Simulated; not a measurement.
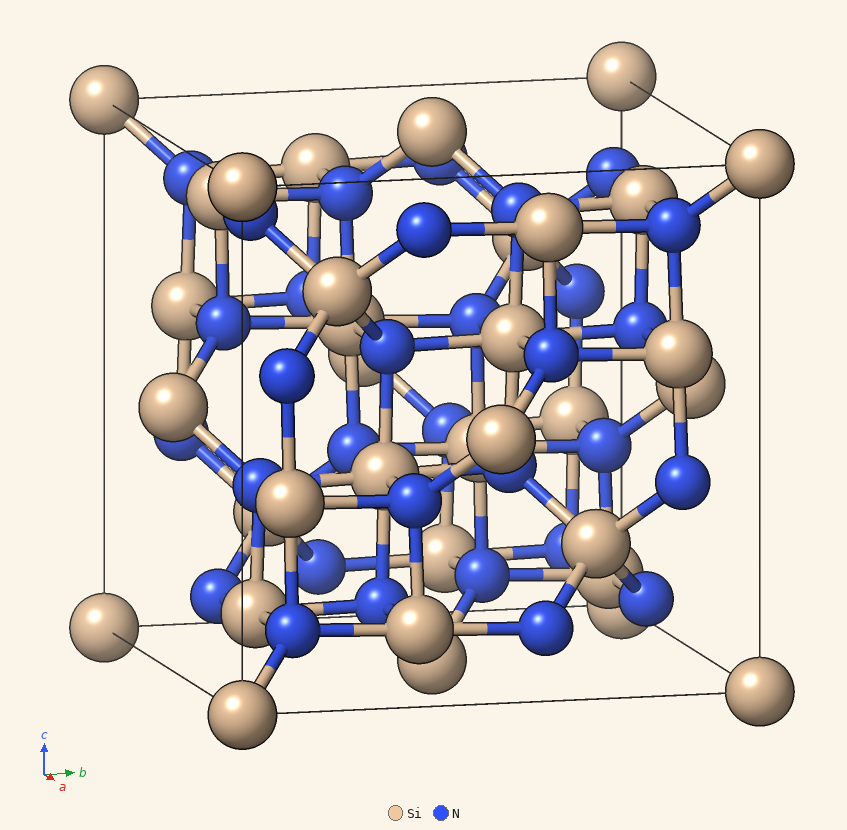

Ball-and-stick model, viewed slightly off an axis. One conventional unit cell is framed, with atoms on its boundary repeated. Cell: a = 7.789 Å, b = 7.789 Å, c = 7.789 Å, α = 90.00°, β = 90.00°, γ = 90.00°.

What is this?

- The formula is Si₃N₄.
- The lattice is face-centred cubic and the space group Fd-3m (No. 227).
- The cell comprises 8 formula units: 24 Si, 32 N.
- The coordination shell of N holds four Si at about 1.8 to 1.9 Å. Si takes two kinds of site: 16d with six N in an octahedral arrangement at about 1.9 Å; 8a with four N in a tetrahedral arrangement at about 1.8 Å.
- The bonds build a three-dimensional framework.

The structure was taken from a structure listed in the Materials Project. A relaxation with DFT PBE, scalar-relativistic, plane waves, PAW gave the geometry drawn.

Cost: the PBE cell relaxation behind this (14 atoms in its input) took 11 s of wall time on one thread of Intel Xeon 6975P-C (Granite Rapids), with a peak memory of 0.44 GiB. The host was shared with other jobs. The program was a development build.
